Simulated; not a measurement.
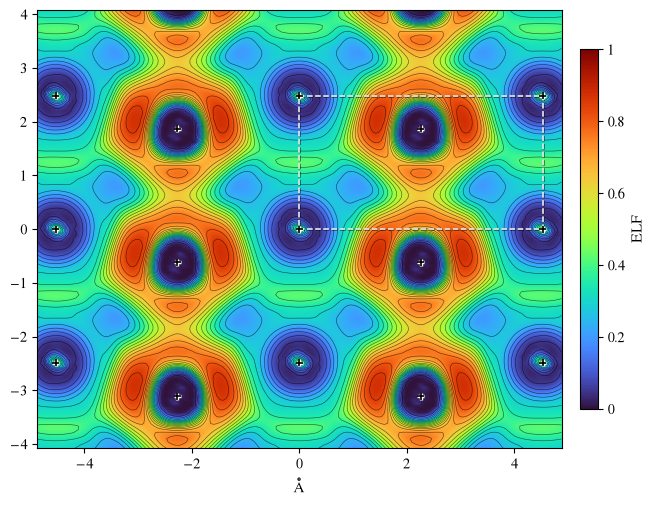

The electron localisation function on a plane through atoms (crosses mark nuclei in the plane).

These are results of DFT LDA, scalar-relativistic, plane waves, PAW, not measurements.

Candidates:
A. MgO2, a = 4.77 Å, b = 4.77 Å, c = 4.77 Å, α = 90.00°, β = 90.00°, γ = 90.00°. Space group Pa-3; a cell that goes back to a database of computed crystals (as listed there, or changed since), not necessarily the ambient phase.
B. GaP, a = 4.54 Å, b = 4.54 Å, c = 2.49 Å, α = 90.00°, β = 90.00°, γ = 90.00°. Space group I-4m2; a generated structure, not necessarily the stable one; computed pressure about 31 GPa in this cell.

**Which system is this?**

Candidate B: GaP on the (100) plane of the conventional cell, which holds Ga and P. Ga–P (2.35 Å): the ELF peaks at about 0.90 in the valence shell of P, 0.8 Å from its nucleus, and is about 0.65 at the midpoint. Ga–Ga (2.49 Å): the ELF is about 0.40 at the midpoint.

Of two timed runs behind this (LDA cell relaxation; inputs of 2 to 12 atoms), the shorter needed 16 s of wall time and the longer 57 s, on 4 threads of Intel Xeon at 2.7 GHz. The hosts were shared with other jobs. The program was a development build.
